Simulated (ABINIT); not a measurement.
**Run report: CdTe, geometry relaxation (part 2 of 2)**

CdTe (F-43m, 2 atoms in the cell); Kohn-Sham DFT of a periodic cell, LDA, JTH PAW LDA v2.0, no spin polarisation (ABINIT 10.8.3); cutoff 326.54 eV, 5×5×5 k-mesh, fermi-dirac of 0.05 eV. The structure derives from an entry of the Crystallography Open Database.

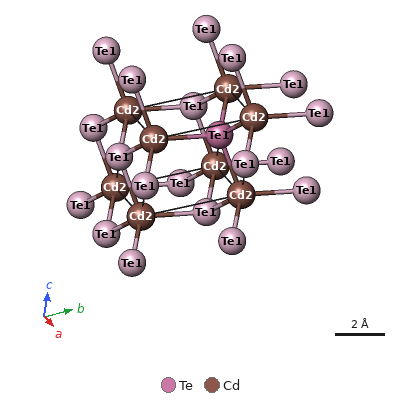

**Figure 1.** The geometry at step 1 of the log (ball-and-stick view of the cell of the calculation, seen slightly off an axis; neighbours outside the cell are drawn fainter; atoms are numbered from 1 in the order of the input).

Output, continued:
```
--- !ResultsGS
iteration_state: {dtset: 1, itime: 2, icycle: 1, }
comment   : Summary of ground state results
lattice_vectors:
- [  0.0000000,   6.0581144,   6.0581144, ]
- [  6.0581144,   0.0000000,   6.0581144, ]
- [  6.0581144,   6.0581144,   0.0000000, ]
lattice_lengths: [   8.56747,    8.56747,    8.56747, ]
lattice_angles: [ 60.000,  60.000,  60.000, ] # degrees, (23, 13, 12)
lattice_volume:   4.4467469E+02
convergence: {deltae: -3.737E-12, res2:  4.939E-13, residm:  8.514E-08, diffor: null, }
etotal    :  -5.61293028E+01
entropy   :   0.00000000E+00
fermie    :  -8.82760345E-02
cartesian_stress_tensor: # hartree/bohr^3
- [ -7.56245219E-06,   0.00000000E+00,   0.00000000E+00, ]
- [  0.00000000E+00,  -7.56245219E-06,   0.00000000E+00, ]
- [  0.00000000E+00,   0.00000000E+00,  -7.56245219E-06, ]
pressure_GPa:   2.2250E-01
xred      :
- [  7.5000E-01,   7.5000E-01,   7.5000E-01, Te]
- [  0.0000E+00,   0.0000E+00,   0.0000E+00, Cd]
cartesian_forces: # hartree/bohr
- [ -1.30215584E-31,  -4.34051946E-32,   2.17025973E-31, ]
- [  1.30215584E-31,   4.34051946E-32,  -2.17025973E-31, ]
force_length_stats: {min:   2.56788594E-31, max:   2.56788594E-31, mean:   2.56788594E-31, }
...

 Integrated electronic density in atomic spheres:
 ------------------------------------------------
 Atom  Sphere_radius  Integrated_density
    1        2.31107          3.16964636
    2        2.50234         10.49059614

---OUTPUT-----------------------------------------------------------------------

 Cartesian coordinates (xcart) [bohr]
  9.08717163017718E+00  9.08717163017718E+00  9.08717163017718E+00
  0.00000000000000E+00  0.00000000000000E+00  0.00000000000000E+00
 Reduced coordinates (xred)
  7.50000000000000E-01  7.50000000000000E-01  7.50000000000000E-01
  0.00000000000000E+00  0.00000000000000E+00  0.00000000000000E+00
 Cartesian forces (fcart) [Ha/bohr]; max,rms= 2.17026E-31 1.48257E-31 (free atoms)
 -1.30215583680843E-31 -4.34051945602809E-32  2.17025972801405E-31
  1.30215583680843E-31  4.34051945602809E-32 -2.17025972801405E-31
 Gradient of E wrt nuclear positions in reduced coordinates (gred)
 -1.05181454029468E-30 -5.25907270147341E-31  1.05181454029468E-30
  1.05181454029468E-30  5.25907270147341E-31 -1.05181454029468E-30
 Scale of Primitive Cell (acell) [bohr]
  8.56746757533907E+00  8.56746757533907E+00  8.56746757533907E+00
 Real space primitive translations (rprimd) [bohr]
  0.00000000000000E+00  6.05811442011812E+00  6.05811442011812E+00
  6.05811442011812E+00  0.00000000000000E+00  6.05811442011812E+00
  6.05811442011812E+00  6.05811442011812E+00  0.00000000000000E+00
 Unitary Cell Volume (ucvol) [Bohr^3]=  4.44674689573253E+02
 Angles (23,13,12)= [degrees]
  6.00000000000000E+01  6.00000000000000E+01  6.00000000000000E+01
 Lengths [Bohr]
  8.56746757533907E+00  8.56746757533907E+00  8.56746757533907E+00
 Stress tensor in cartesian coordinates (strten) [Ha/bohr^3]
 -7.56245218950895E-06  0.00000000000000E+00  0.00000000000000E+00
  0.00000000000000E+00 -7.56245218951068E-06  0.00000000000000E+00
  0.00000000000000E+00  0.00000000000000E+00 -7.56245218951068E-06
 Total energy (etotal) [Ha]= -5.61293027623722E+01

 Difference of energy with previous step (new-old):
           Absolute (Ha)=-2.72762E-06
           Relative     =-4.85952E-08

--- Iteration: ( 3/50) Internal Cycle: (1/1)
--------------------------------------------------------------------------------

---SELF-CONSISTENT-FIELD CONVERGENCE--------------------------------------------

--- !BeginCycle
iteration_state: {dtset: 1, itime: 3, icycle: 1, }
solver: {iscf: 17, nstep: 80, nline: 4, wfoptalg: 10, }
tolerances: {tolvrs: 1.00E-12, }
...

     iter   Etot(hartree)      deltaE(h)  residm     nres2
 ETOT  1  -56.129797906348    -5.613E+01 7.100E-06 4.566E-02
 ETOT  2  -56.129374251694     4.237E-04 3.381E-06 7.343E-03
 ETOT  3  -56.129324858058     4.939E-05 1.034E-06 1.061E-03
 ETOT  4  -56.129314086036     1.077E-05 5.767E-07 1.741E-04
 ETOT  5  -56.129313293215     7.928E-07 8.193E-08 1.975E-05
 ETOT  6  -56.129313518300    -2.251E-07 3.543E-08 1.338E-06
 ETOT  7  -56.129313547196    -2.890E-08 1.227E-08 2.509E-07
 ETOT  8  -56.129313564251    -1.706E-08 2.173E-08 4.089E-08
 ETOT  9  -56.129313569888    -5.637E-09 8.556E-09 1.670E-09
 ETOT 10  -56.129313572345    -2.456E-09 1.306E-08 2.425E-09
 ETOT 11  -56.129313573416    -1.071E-09 5.489E-09 3.315E-10
 ETOT 12  -56.129313573867    -4.508E-10 8.097E-09 2.463E-10
 ETOT 13  -56.129313574074    -2.077E-10 3.527E-09 4.188E-11
 ETOT 14  -56.129313574161    -8.696E-11 5.090E-09 3.084E-11
 ETOT 15  -56.129313574202    -4.077E-11 2.254E-09 7.357E-12
 ETOT 16  -56.129313574218    -1.625E-11 3.226E-09 2.780E-11
 ETOT 17  -56.129313574226    -7.347E-12 1.438E-09 4.160E-11
 ETOT 18  -56.129313574229    -3.084E-12 2.054E-09 5.523E-11
 ETOT 19  -56.129313574230    -1.720E-12 9.197E-10 6.044E-11
 ETOT 20  -56.129313574231    -1.087E-12 1.309E-09 3.569E-11
 ETOT 21  -56.129313574233    -1.307E-12 5.907E-10 1.235E-11
 ETOT 22  -56.129313574232     3.126E-13 8.347E-10 7.824E-12
 ETOT 23  -56.129313574233    -5.471E-13 3.776E-10 1.383E-11
 ETOT 24  -56.129313574233    -3.553E-13 5.339E-10 3.848E-11
 ETOT 25  -56.129313574233     5.684E-14 2.410E-10 3.737E-11
 ETOT 26  -56.129313574233     2.274E-13 3.414E-10 3.498E-11
 ETOT 27  -56.129313574232     5.969E-13 1.557E-10 1.220E-12
 ETOT 28  -56.129313574233    -7.745E-13 2.181E-10 1.950E-12
 ETOT 29  -56.129313574233     2.700E-13 1.003E-10 8.505E-13

 At SCF step   29       nres2   =  8.51E-13 < tolvrs=  1.00E-12 =>converged.

 Cartesian components of stress tensor (hartree/bohr^3)
  sigma(1 1)=  1.00825349E-07  sigma(3 2)=  0.00000000E+00
  sigma(2 2)=  1.00825349E-07  sigma(3 1)=  0.00000000E+00
  sigma(3 3)=  1.00825349E-07  sigma(2 1)=  0.00000000E+00

--- !ResultsGS
iteration_state: {dtset: 1, itime: 3, icycle: 1, }
comment   : Summary of ground state results
lattice_vectors:
- [  0.0000000,   6.0708086,   6.0708086, ]
- [  6.0708086,   0.0000000,   6.0708086, ]
- [  6.0708086,   6.0708086,   0.0000000, ]
lattice_lengths: [   8.58542,    8.58542,    8.58542, ]
lattice_angles: [ 60.000,  60.000,  60.000, ] # degrees, (23, 13, 12)
lattice_volume:   4.4747587E+02
convergence: {deltae:  2.700E-13, res2:  8.505E-13, residm:  1.003E-10, diffor: null, }
etotal    :  -5.61293136E+01
entropy   :   0.00000000E+00
fermie    :  -8.96344028E-02
cartesian_stress_tensor: # hartree/bohr^3
- [  1.00825349E-07,   0.00000000E+00,   0.00000000E+00, ]
- [  0.00000000E+00,   1.00825349E-07,   0.00000000E+00, ]
- [  0.00000000E+00,   0.00000000E+00,   1.00825349E-07, ]
pressure_GPa:  -2.9664E-03
xred      :
- [  7.5000E-01,   7.5000E-01,   7.5000E-01, Te]
- [ -6.0517E-30,  -3.0258E-30,   6.0517E-30, Cd]
cartesian_forces: # hartree/bohr
- [ -1.73257733E-31,  -8.66288665E-32,   3.46515466E-31, ]
- [  1.73257733E-31,   8.66288665E-32,  -3.46515466E-31, ]
force_length_stats: {min:   3.96983338E-31, max:   3.96983338E-31, mean:   3.96983338E-31, }
...

 Integrated electronic density in atomic spheres:
 ------------------------------------------------
 Atom  Sphere_radius  Integrated_density
    1        2.31107          3.18217471
    2        2.50234         10.49661143

---OUTPUT-----------------------------------------------------------------------

 Cartesian coordinates (xcart) [bohr]
  9.10621294020149E+00  9.10621294020149E+00  9.10621294020149E+00
  1.83692905821773E-29  1.65640618109089E-44 -5.51078717465319E-29
 Reduced coordinates (xred)
  7.50000000000000E-01  7.50000000000000E-01  7.50000000000000E-01
 -6.05167835503225E-30 -3.02583917751612E-30  6.05167835503225E-30
 Cartesian forces (fcart) [Ha/bohr]; max,rms= 3.46515E-31 2.29198E-31 (free atoms)
 -1.73257733022781E-31 -8.66288665113905E-32  3.46515466045562E-31
  1.73257733022781E-31  8.66288665113905E-32 -3.46515466045562E-31
 Gradient of E wrt nuclear positions in reduced coordinates (gred)
 -1.57772181044202E-30 -1.05181454029468E-30  1.57772181044202E-30
  1.57772181044202E-30  1.05181454029468E-30 -1.57772181044202E-30
 Scale of Primitive Cell (acell) [bohr]
  8.58541989459355E+00  8.58541989459355E+00  8.58541989459355E+00
 Real space primitive translations (rprimd) [bohr]
  0.00000000000000E+00  6.07080862680099E+00  6.07080862680099E+00
  6.07080862680099E+00  0.00000000000000E+00  6.07080862680099E+00
  6.07080862680099E+00  6.07080862680099E+00  0.00000000000000E+00
 Unitary Cell Volume (ucvol) [Bohr^3]=  4.47475872456988E+02
 Angles (23,13,12)= [degrees]
  6.00000000000000E+01  6.00000000000000E+01  6.00000000000000E+01
 Lengths [Bohr]
  8.58541989459355E+00  8.58541989459355E+00  8.58541989459355E+00
 Stress tensor in cartesian coordinates (strten) [Ha/bohr^3]
  1.00825349489547E-07  0.00000000000000E+00  0.00000000000000E+00
  0.00000000000000E+00  1.00825349494751E-07  0.00000000000000E+00
  0.00000000000000E+00  0.00000000000000E+00  1.00825349493017E-07
 Total energy (etotal) [Ha]= -5.61293135742330E+01

 Difference of energy with previous step (new-old):
           Absolute (Ha)=-1.08119E-05
           Relative     =-1.92624E-07

 At Broyd/MD step   3, gradients are converged :
  max grad (force/stress) = 1.0083E-05 < tolmxf= 2.0000E-05 ha/bohr (free atoms)

================================================================================

 ----iterations are completed or convergence reached----

 Mean square residual over all n,k,spin=   87.453E-14; max=  10.028E-11
 reduced coordinates (array xred) for    2 atoms
       0.750000000000      0.750000000000      0.750000000000
      -0.000000000000     -0.000000000000      0.000000000000
 rms dE/dt=  2.0141E-30; max dE/dt=  3.1554E-30; dE/dt below (all hartree)
    1       0.000000000000      0.000000000000      0.000000000000
    2       0.000000000000      0.000000000000     -0.000000000000

 cartesian coordinates (angstrom) at end:
    1      4.81880036231550     4.81880036231550     4.81880036231550
    2      0.00000000000000     0.00000000000000    -0.00000000000000

 cartesian forces (hartree/bohr) at end:
    1     -0.00000000000000    -0.00000000000000     0.00000000000000
    2      0.00000000000000     0.00000000000000    -0.00000000000000
 frms,max,avg= 2.2919844E-31 3.4651547E-31   0.000E+00  0.000E+00  0.000E+00 h/b

 cartesian forces (eV/Angstrom) at end:
    1     -0.00000000000000    -0.00000000000000     0.00000000000000
    2      0.00000000000000     0.00000000000000    -0.00000000000000
 frms,max,avg= 1.1785858E-29 1.7818542E-29   0.000E+00  0.000E+00  0.000E+00 e/A
 length scales=  8.585419894594  8.585419894594  8.585419894594 bohr
              =  4.543208551170  4.543208551170  4.543208551170 angstroms
 Fermi (or HOMO) energy (hartree) =  -0.08963   Average Vxc (hartree)=  -0.32493
 Eigenvalues (hartree) for nkpt=  10  k points:
 kpt#   1, nband= 13, wtk=  0.00800, kpt=  0.0000  0.0000  0.0000 (reduced coord)
  -0.52153   -0.40926   -0.40926   -0.40926   -0.39886   -0.39886   -0.10147   -0.10147
  -0.10147   -0.07984    0.06496    0.06496    0.06496
      occupation numbers for kpt#   1
   2.00000    2.00000    2.00000    2.00000    2.00000    2.00000    1.99681    1.99681
   1.99681    0.00963    0.00000    0.00000    0.00000
 prteigrs : prtvol=0 or 1, do not print more k-points.

--- !EnergyTerms
iteration_state     : {dtset: 1, itime: 3, icycle: 1, }
comment             : Components of total free energy in Hartree
kinetic             :  1.53140237775046E+01
hartree             :  1.55913298681752E+01
xc                  : -7.30087451946054E+00
Ewald energy        : -3.87408832519997E+01
psp_core            :  5.38488785851845E+00
local_psp           : -4.59870058078592E+01
PAW spherical_terms : -3.90788379908374E-01
internal            : -5.61293104550296E+01
'-kT*entropy'       : -1.95699968197719E-06
total_energy        : -5.61293124120293E+01
total_energy_eV     : -1.52735639976506E+03
...

--- !EnergyTermsDC
iteration_state     : {dtset: 1, itime: 3, icycle: 1, }
comment             : '"Double-counting" decomposition of free energy'
band_energy         : -6.12512737757539E+00
Ewald energy        : -3.87408832519997E+01
psp_core            :  5.38488785851845E+00
xc_dc               : -1.59207195604640E+01
PAW spherical_terms : -7.27469285712653E-01
internal            : -5.61293116172333E+01
'-kT*entropy'       : -1.95699968197719E-06
total_energy_dc     : -5.61293135742330E+01
total_energy_dc_eV  : -1.52735643139024E+03
...

--- !EnergyTermsWithPAWCore
iteration_state     : {dtset: 1, itime: 3, icycle: 1, }
comment             : 'Components of total free energy, including PAW core contributions'
Total energy        : -1.23786722617235E+04
Total energy DC     : -1.23786722628857E+04
Total energy (eV)   : -3.36840832126170E+05
Total energy DC (eV): -3.36840832157795E+05
...

 Cartesian components of stress tensor (hartree/bohr^3)
  sigma(1 1)=  1.00825349E-07  sigma(3 2)=  0.00000000E+00
  sigma(2 2)=  1.00825349E-07  sigma(3 1)=  0.00000000E+00
  sigma(3 3)=  1.00825349E-07  sigma(2 1)=  0.00000000E+00

-Cartesian components of stress tensor (GPa)         [Pressure= -2.9664E-03 GPa]
- sigma(1 1)=  2.96638420E-03  sigma(3 2)=  0.00000000E+00
- sigma(2 2)=  2.96638420E-03  sigma(3 1)=  0.00000000E+00
- sigma(3 3)=  2.96638420E-03  sigma(2 1)=  0.00000000E+00

== END DATASET(S) ==============================================================
================================================================================

 -outvars: echo values of variables after computation  --------
            acell      8.5854198946E+00  8.5854198946E+00  8.5854198946E+00 Bohr
           etotal     -5.6129313574E+01
            fcart     -1.7325773302E-31 -8.6628866511E-32  3.4651546605E-31
                       1.7325773302E-31  8.6628866511E-32 -3.4651546605E-31
            rprim      0.0000000000E+00  7.0710678119E-01  7.0710678119E-01
                       7.0710678119E-01  0.0000000000E+00  7.0710678119E-01
                       7.0710678119E-01  7.0710678119E-01  0.0000000000E+00
           strten      1.0082534949E-07  1.0082534949E-07  1.0082534949E-07
                       0.0000000000E+00  0.0000000000E+00  0.0000000000E+00
           xangst      4.8188003623E+00  4.8188003623E+00  4.8188003623E+00
                       9.7206099499E-30  8.7653240244E-45 -2.9161829850E-29
             xred      7.5000000000E-01  7.5000000000E-01  7.5000000000E-01
                      -6.0516783550E-30 -3.0258391775E-30  6.0516783550E-30
 Calculation completed.
```

Trajectory as extended XYZ (Å, eV, eV/Å), 3 frames, from step=0 to step=2:
```
2
Lattice="0.0000 3.2050 3.2050 3.2050 0.0000 3.2050 3.2050 3.2050 0.0000" Properties=species:S:1:pos:R:3:forces:R:3 step=0 energy=-1527.35606
Te    4.8075    4.8075    4.8075    0.0000   0.0000   0.0000
Cd    0.0000    0.0000    0.0000    0.0000   0.0000   0.0000
2
Lattice="0.0000 3.2058 3.2058 3.2058 0.0000 3.2058 3.2058 3.2058 0.0000" Properties=species:S:1:pos:R:3:forces:R:3 step=1 energy=-1527.35614
Te    4.8087    4.8087    4.8087    0.0000   0.0000   0.0000
Cd    0.0000    0.0000    0.0000    0.0000   0.0000   0.0000
2
Lattice="0.0000 3.2125 3.2125 3.2125 0.0000 3.2125 3.2125 3.2125 0.0000" Properties=species:S:1:pos:R:3:forces:R:3 step=2 energy=-1527.35643
Te    4.8188    4.8188    4.8188    0.0000   0.0000   0.0000
Cd    0.0000    0.0000    0.0000    0.0000   0.0000   0.0000
```

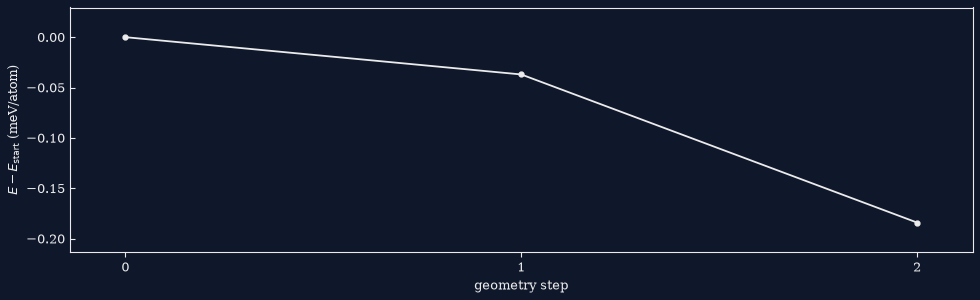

**Figure 2.** Progress of the relaxation, step by step (steps are counted from 0). After 2 geometry steps the energy has fallen by 0.2 meV per atom. All forces vanish by symmetry, so only the cell relaxes. No atom moves by more than 0.005 Å relative to the cell. The volume changes by +0.7 %, with a = b = c 6.410 → 6.425 Å (+0.2 %). Among the contacts that change: Te1–Cd2 2.776 → 2.782 Å. The space group stays F-43m (No. 216). (Atoms are counted from 1 in the order of the input.)

The run was set up as follows.

Input file:
```
pp_dirpath "./"
pseudos "Te.LDA_PW-JTH.xml, Cd.LDA_PW-JTH.xml"

acell 3*1.0 Angstrom
rprim
     0.0000000000     3.2050000000     3.2050000000
     3.2050000000     0.0000000000     3.2050000000
     3.2050000000     3.2050000000     0.0000000000
ntypat 2
znucl 52 48
natom 2
typat 1 2
chkprim 0
chksymtnons 0
tolsym 1.0e-6
xred
            3/4            3/4            3/4
            0.0            0.0            0.0

ecut 326.536635 eV
pawecutdg 24.0
ecutsm 0.5

kptopt 1
ngkpt 5 5 5
nshiftk 1
shiftk 0.0 0.0 0.0

ixc 7

nband 13
occopt 3
tsmear 0.00183747

nstep 80
tolvrs 1.0e-12

iomode 3
prteig 0
prtebands 0
prtwf 0
prtden 0

ionmov 22
optcell 2
ntime 50
tolmxf 2.0e-5
dilatmx 1.08
```

Launched with:
```bash
abinit run.abi > log 2>&1
```

Summary:

```tsv
quantity	value
outcome	converged
space group (tolerance 0.01 Å)	F-43m (216)
electrons treated	18
free energy	−1527.3564 eV
Fermi energy	−2.439 eV
gap on the k-point mesh	0.59 eV
pressure	0.00 GPa
final volume	66.31 Å³
largest force (length of the vector) at the end	under 0.001 eV/Å
final cell	a = 4.543 Å, b = 4.543 Å, c = 4.543 Å, α = 60.00°, β = 60.00°, γ = 60.00°
hardware	1 thread of Arm Neoverse V1, 24 GiB of memory available, shared host
```
